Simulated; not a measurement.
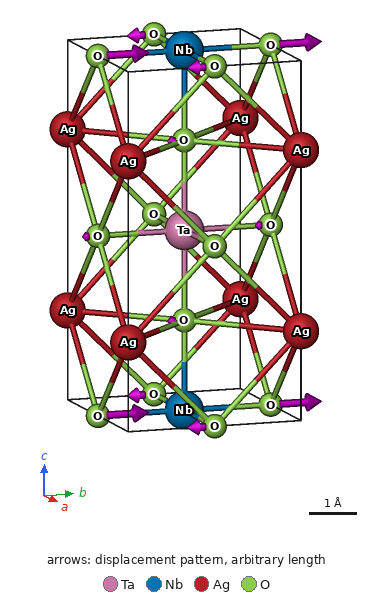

One vibrational mode of a crystal of TaNbAg2O6 at the zone centre. The purple arrows give the relative displacements of the atoms. A ball-and-stick model of the cell of the calculation, seen slightly off an axis.

Theory: DFT PBEsol, scalar-relativistic, plane waves, PAW. Settings: plane-wave cutoff 420 eV; k-point mesh 8 × 8 × 4; occupations gaussian; smearing width 0.05 eV; no spin polarisation.

Frequencies are those without the non-analytic (LO–TO) term.

What mode is this, and where does it lie in the spectrum?

Answer. This is the E_u mode (doubly degenerate; one member of the set is drawn) at 14.7 THz, optical level 15 of 18, counted from below (2 lower levels are imaginary, so the structure is unstable), infrared-active by symmetry. The Ag atoms stay at rest; the Ta and Nb atoms hardly move; it stretches short Nb–O bonds (1.98 Å).

The PBEsol phonon run behind this took 4.8 min (wall time) on 2 threads of Arm Neoverse V1, with a peak memory of 1 GiB. The host was shared, so the time is rough. The program was a development build.
